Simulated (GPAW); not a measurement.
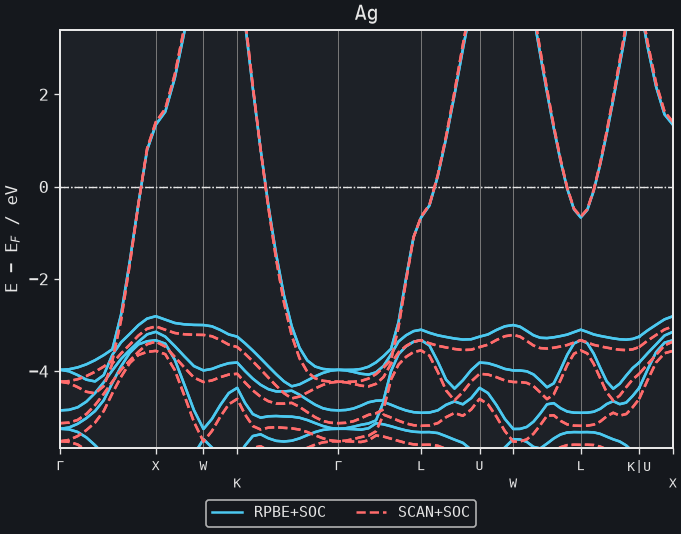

Band structures of fcc Ag, space group Fm-3m, 1 atom in the primitive cell (cubic a = 4.085 Å), by two methods on the same cell. Each is counted from its own Fermi level.

> What changes from one method to the other?

Both give a metal. Levels within 1 eV of the Fermi level differ by 0.02 eV on average and by 0.05 eV at most (between K and Γ). Filled levels 1 to 5 eV under it lie 0.24 eV deeper on average in SCAN+SOC than in RPBE+SOC.

Settings. RPBE+SOC: the program's PAW data sets (release 1.2.1) made for this functional, spin-orbit coupling, no magnetisation, 11×11×11 k mesh, 600 eV cutoff, Fermi-Dirac smearing of 0.05 eV (GPAW 26.7.0). SCAN+SOC: GPAW PAW data sets (gpaw-data 1.2.1), spin-orbit coupling, no magnetisation, 11×11×11 k mesh, 600 eV cutoff, Fermi-Dirac smearing of 0.05 eV (GPAW 26.7.0).

The cell is at 8 GPa in RPBE+SOC and 0 GPa in SCAN+SOC. Spin-orbit coupling was added after a scalar SCF, so levels and gaps hold it while energy, forces, pressure and moments don't. This program's spin-orbit splittings come out too wide for heavy elements. SCAN+SOC: the PAW data sets were made with another functional.

Wall times: RPBE band structure, 27 s on one thread of Arm Neoverse V1; SCAN band structure, 95 s on one thread of Intel Xeon Platinum 8259CL (Skylake/Cascade Lake). The times give a sense of scale, and aren't a controlled comparison. The hosts were shared with other jobs.
